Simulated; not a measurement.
CO2

Input

```
crystal:
  lattice:
    - [0.0, 0.0, 9.6179689312]
    - [0.0, -8.8533843546, 4.8089844656]
    - [8.8533843546, 0.0, 4.8089844656]
  atoms:
    - { symbol: C, position: [0.5, 0.25, 0.25] }
    - { symbol: C, position: [0.0, 0.25, 0.25] }
    - { symbol: C, position: [0.25, 0.75, 0.25] }
    - { symbol: C, position: [0.75, 0.75, 0.25] }
    - { symbol: C, position: [0.25, 0.25, 0.75] }
    - { symbol: C, position: [0.75, 0.25, 0.75] }
    - { symbol: C, position: [0.5, 0.75, 0.75] }
    - { symbol: C, position: [0.0, 0.75, 0.75] }
    - { symbol: C, position: [0.25, 0.5, 0.0] }
    - { symbol: C, position: [0.75, 0.5, 0.0] }
    - { symbol: C, position: [0.0, 0.0, 0.0] }
    - { symbol: C, position: [0.5, 0.0, 0.0] }
    - { symbol: C, position: [0.0, 0.5, 0.5] }
    - { symbol: C, position: [0.5, 0.5, 0.5] }
    - { symbol: C, position: [0.25, 0.0, 0.5] }
    - { symbol: C, position: [0.75, 0.0, 0.5] }
    - { symbol: O, position: [0.5933737581, 0.1566262419, 0.1566262419] }
    - { symbol: O, position: [0.0933737581, 0.1566262419, 0.1566262419] }
    - { symbol: O, position: [0.3433737581, 0.6566262419, 0.1566262419] }
    - { symbol: O, position: [0.8433737581, 0.6566262419, 0.1566262419] }
    - { symbol: O, position: [0.3433737581, 0.1566262419, 0.6566262419] }
    - { symbol: O, position: [0.8433737581, 0.1566262419, 0.6566262419] }
    - { symbol: O, position: [0.5933737581, 0.6566262419, 0.6566262419] }
    - { symbol: O, position: [0.0933737581, 0.6566262419, 0.6566262419] }
    - { symbol: O, position: [0.4066262419, 0.3433737581, 0.3433737581] }
    - { symbol: O, position: [0.9066262419, 0.3433737581, 0.3433737581] }
    - { symbol: O, position: [0.1566262419, 0.8433737581, 0.3433737581] }
    - { symbol: O, position: [0.6566262419, 0.8433737581, 0.3433737581] }
    - { symbol: O, position: [0.1566262419, 0.3433737581, 0.8433737581] }
    - { symbol: O, position: [0.6566262419, 0.3433737581, 0.8433737581] }
    - { symbol: O, position: [0.4066262419, 0.8433737581, 0.8433737581] }
    - { symbol: O, position: [0.9066262419, 0.8433737581, 0.8433737581] }
    - { symbol: O, position: [0.25, 0.4066262419, 0.0933737581] }
    - { symbol: O, position: [0.75, 0.4066262419, 0.0933737581] }
    - { symbol: O, position: [0.0, 0.9066262419, 0.0933737581] }
    - { symbol: O, position: [0.5, 0.9066262419, 0.0933737581] }
    - { symbol: O, position: [0.0, 0.4066262419, 0.5933737581] }
    - { symbol: O, position: [0.5, 0.4066262419, 0.5933737581] }
    - { symbol: O, position: [0.25, 0.9066262419, 0.5933737581] }
    - { symbol: O, position: [0.75, 0.9066262419, 0.5933737581] }
    - { symbol: O, position: [0.25, 0.0933737581, 0.4066262419] }
    - { symbol: O, position: [0.75, 0.0933737581, 0.4066262419] }
    - { symbol: O, position: [0.0, 0.5933737581, 0.4066262419] }
    - { symbol: O, position: [0.5, 0.5933737581, 0.4066262419] }
    - { symbol: O, position: [0.0, 0.0933737581, 0.9066262419] }
    - { symbol: O, position: [0.5, 0.0933737581, 0.9066262419] }
    - { symbol: O, position: [0.25, 0.5933737581, 0.9066262419] }
    - { symbol: O, position: [0.75, 0.5933737581, 0.9066262419] }
basis:
  ecutwfc: 420
  xc_grid: 2
kpoints:
  mp_grid: { grid: [2, 2, 2], shift: [0.0, 0.0, 0.0] }
hamiltonian:
  xc: pbe
  dispersion: d3bj
scf:
  occupations: { method: gaussian, width: 0.01 }
output:
  forces: true
  stress: true
  eigenvalues: true
  write_density: true
  write_potential: true
  elf: true
  volumetric_format: npy
```

Run with:

```sh
dft run input.yaml --threads 4 --pin off --max-ram 6144MiB --backend cpu --events-out ev --progress --plain --runs-dir out
```

Space group P4₂/mnm; a cell that goes back to a database of computed crystals (as listed there, or changed since), not necessarily the ambient phase.

These are results of an electronic-structure code, DFT PBE+D3(BJ), scalar-relativistic, plane waves, PAW, not measurements.

### What can the converged valence pseudo-density and electron localisation function tell about the bonding?

C–O (1.17 Å): the density is about 3.6 e/Å³ at the midpoint; the ELF peaks at about 0.80 between the atoms (inside overlapping PAW spheres, so only a guide): a multiple bond.

### Does the calculation give a band gap?

It is gapped, with a Kohn–Sham gap of 6.5 eV on the k-point mesh (the band edges may lie off the mesh, which would make the gap smaller).

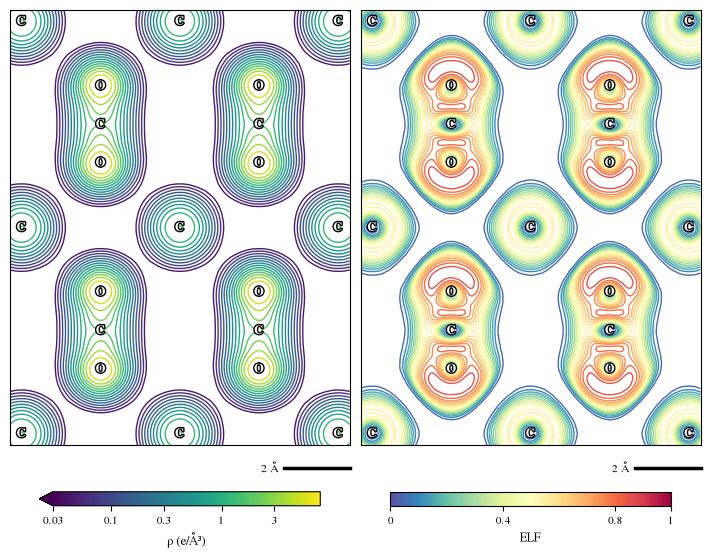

Computed valence pseudo-density and electron localisation function on the (011) plane of the calculation cell, in this order. 

Core electrons are frozen (PAW), and the valence fields are smoothed inside the atomic spheres.

Time and hardware: a run of the PBE+D3(BJ) single point behind this (48 atoms in its input) took 13 s (wall time) on 4 threads of Arm Neoverse V1, with a peak memory of 2.4 GiB. The host was shared with other jobs. The program was a development build.
